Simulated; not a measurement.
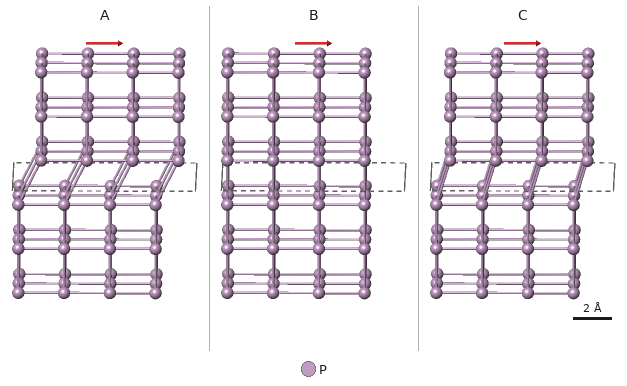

Energy scan for crystalline P (P2/m), in which the crystal above a cut along the (0 0 1) plane of the conventional cell (between a plane of P below and one of P above, 2.42 Å apart) is slid rigidly by fractions of an in-plane lattice vector 2.45 Å long (a generalised stacking fault). One cut stands in each cell, which starts 9.6 Å high; nothing is relaxed, and the dashed outline marks the cut, the arrow on top the direction of slip. Style: ball-and-stick. Shown: the layers on both sides of the cut, from the side, nearly along the cut plane.

Method: DFT r2SCAN, scalar-relativistic, plane waves, PAW. Settings: plane-wave cutoff 500 eV; k-point mesh 24 × 24 × 6; occupations gaussian; smearing width 0.15 eV; no spin polarisation. Energies (free energies at the smearing named) are counted from the relaxed crystal.

Rank the frames from lowest to highest energy.

Answer. Lowest first: B (the slip 0.00, 0 mJ/m²), C (the slip 0.30, 723 mJ/m²), A (the slip 0.50, 1241 mJ/m²). Over the whole scan: the curve starts and ends at zero, since a full lattice vector restores the crystal. Its highest computed point is 1241 mJ/m² at slip 0.50, which the unstable stacking-fault energy of this rigid path equals or slightly exceeds. No local minimum shows among the points, so there is no metastable fault on this line. The path is symmetric about half-way. Relaxation across the fault would lower the values.

Time and hardware: 6 of the runs behind this (r2SCAN single point; inputs of 4 atoms) took 15 to 31 s of wall time each (median 31 s), on 2 threads of AMD EPYC 9R45 (Zen 5). Launch command: `dft run input.yaml --threads 2 --pin off --max-ram 5120MiB --backend cpu --events-out ev --progress --plain --runs-dir out`. The hosts were shared with other jobs. The program was a development build.
